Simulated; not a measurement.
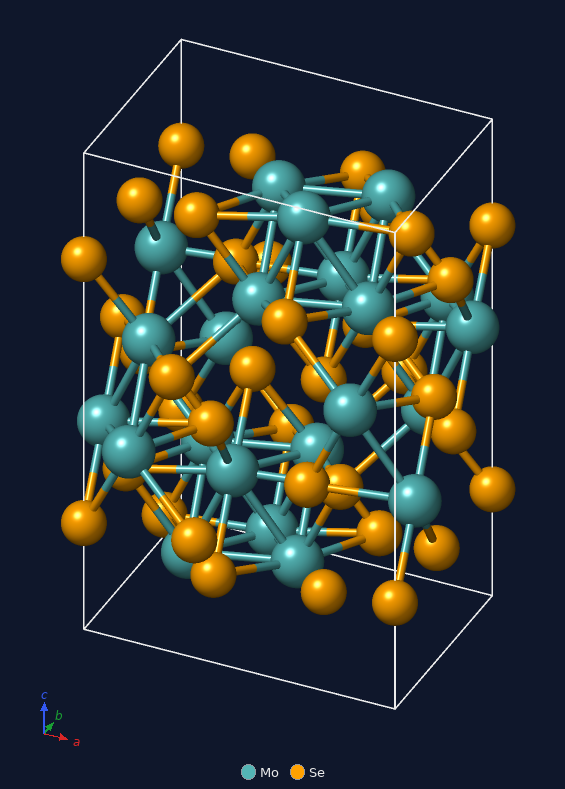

Figure: ball-and-stick view slightly off an axis. The conventional unit cell is outlined; an atom on or near a face, edge or corner is repeated at each equivalent position.

Bond cut-offs: Mo–Mo up to 2.83 Å, Mo–Se up to 3.23 Å (cut-off distances).

The composition is Mo₃Se₄.

### What is the coordination of Mo?

Each Mo has five Se and four Mo.

### Describe the connectivity.

The bonds build a three-dimensional framework.

The cell started as a structure based on an entry of the Crystallography Open Database. It was relaxed at fixed volume with DFT r2SCAN, scalar-relativistic, plane waves, PAW.

Run time: the r2SCAN fixed-volume relaxation behind this took 6.1 min on 4 threads of Intel Xeon Platinum 8259CL (Skylake/Cascade Lake). Shared host; development build.
